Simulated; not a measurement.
K2Se, space group Fm-3m (No. 225), a = 7.600 Å, b = 7.600 Å, c = 7.600 Å, α = 90.00°, β = 90.00°, γ = 90.00°

```
site  Wyckoff       x       y       z
   K       8c  0.2500  0.7500  0.7500
  Se       4a  0.0000  0.0000  0.0000
```

Source: the end point of a relaxation with DFT PBE+D3(BJ), scalar-relativistic, plane waves, PAW.

Q: Describe the coordination of K.

A: KSe4: an essentially ideal tetrahedron (coordination number 4, S = 0.00; next best see-saw, S = 9.8). Bonds: 4 × K–Se 3.29 Å. The next neighbour, not counted, lies at 3.80 Å.

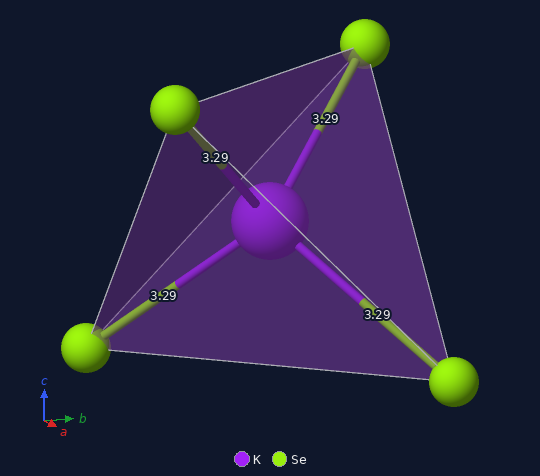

The polyhedron about K. Shape measures S are computed against regular polyhedra or, for capped shapes, the nearer of the equal-edge and equal-bond forms.

Timing: the PBE+D3(BJ) cell relaxation behind this (3 atoms in its input) needed 8.9 s of wall time on one thread (processor not recorded). The program was a development build.
